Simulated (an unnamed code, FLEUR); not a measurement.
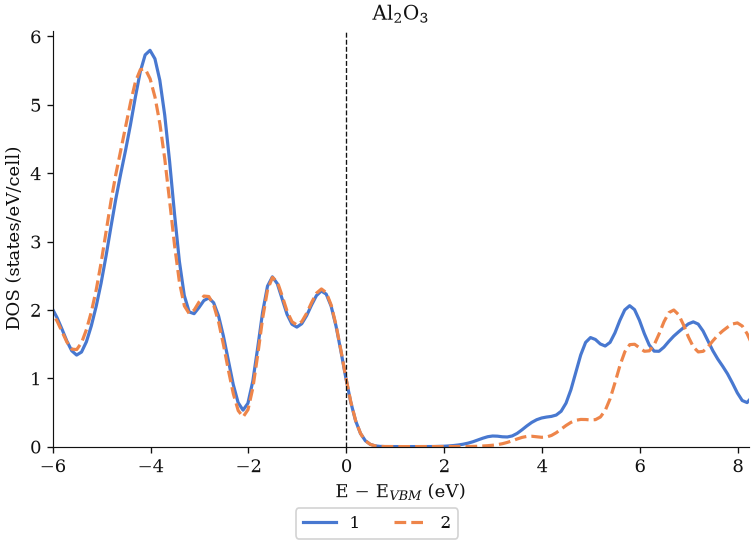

Total densities of states of Al2O3, space group P-3m1 (No. 164), 5 atoms in the cell (a = 3.017 Å, c = 7.575 Å (hexagonal axes)), by two methods on the same cell. The DOS curves are built from the levels of the k mesh with Gaussians 0.55 eV wide, which also blur the band edges; ripples of that width can come from the mesh. Each is counted from its own valence-band top.

Which curve is which? The methods: r2SCAN (FLEUR), LDA (unnamed-code LAPW).

1 is LDA (unnamed-code LAPW); 2 is r2SCAN (FLEUR). LDA (unnamed-code LAPW) gives a gap of 2.23 eV and r2SCAN (FLEUR) gives a gap of 2.98 eV.

Settings. LDA (unnamed-code LAPW): all-electron LAPW, no spin polarisation, no spin-orbit coupling, 10×10×4 k mesh, Fermi-Dirac smearing of 0.05 eV (unnamed code). r2SCAN (FLEUR): all-electron, no spin polarisation, no spin-orbit coupling, 10×10×4 k mesh, Fermi-Dirac smearing of 0.05 eV (FLEUR MaX-R8.1 (later development tree)).

Gaps are the smallest over all k points computed. The two runs differ in program as well. LDA, GGA and most meta-GGA functionals understate gaps. The usual form of Al2O3 is corundum. r2SCAN (FLEUR): the meta-GGA is that of a development version, with a GGA for the radial functions and cores and without core tails. The cell is at −8 GPa in LDA.

Wall-clock times with 5 atoms in the input: LDA band structure in the unnamed code, 28 s on 4 threads of Intel Xeon at 2.5 GHz (Skylake/Cascade Lake). The hosts were shared, and the unnamed code was a development build.
